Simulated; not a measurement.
Read the following structure.

Space group Fm-3m (No. 225). a = 6.000 Å, b = 6.000 Å, c = 6.000 Å, α = 90.00°, β = 90.00°, γ = 90.00°
| atom | site | symmetry | x | y | z |
| --- | --- | --- | --- | --- | --- |
| La | 4a | m-3m | 0.0000 | 0.0000 | 0.0000 |
| As | 4b | m-3m | 0.5000 | 0.0000 | 0.0000 |

### Say what kind of structure these coordinates give.

It has the composition LaAs. The space group is Fm-3m (No. 225); the lattice is face-centred cubic. This arrangement goes by the name rock salt (NaCl type). It has 8 atoms to the cell (4 La, 4 As). La is coordinated by six As in an octahedral arrangement at 3.00 Å. Each As atom has six La in an octahedral arrangement at 3.00 Å around it. The bonds build a three-dimensional framework.

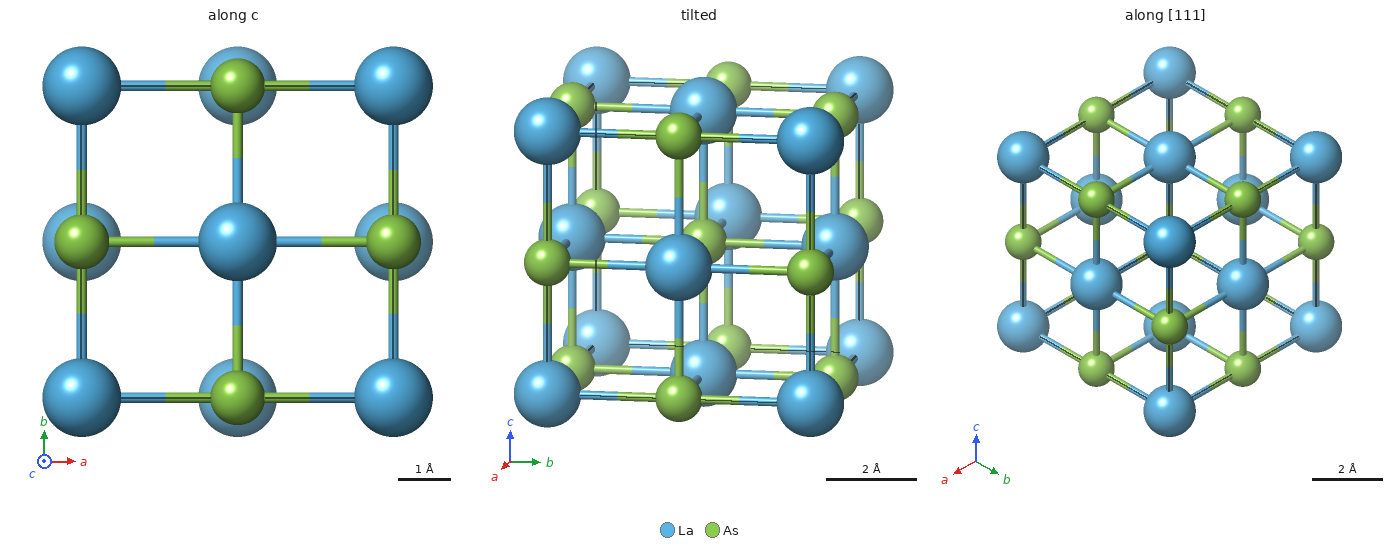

Ball-and-stick drawing of the structure, looking along the c axis, slightly off an axis and along [111]. The lines enclose the conventional unit cell; boundary atoms appear with their images.

It goes back to a structure as deposited in the Crystallography Open Database. The cell was then strained or its atoms displaced on purpose. The program was used for an electronic-structure calculation on it.

At this level of theory the cell isn't at rest (compressed, at 4 GPa), so its distances can differ from those at equilibrium, the more so the softer the solid.

Cost: the run behind this (2 atoms in its input) took 6.5 s of wall time on one thread of Arm Neoverse V2, with a peak memory of 0.43 GiB. The command was `dft run input.yaml --threads 1 --pin off --max-ram 3072MiB --backend cpu --events-out ev --progress --plain --runs-dir out`. The host was shared, so the time is rough. The program was a development build.
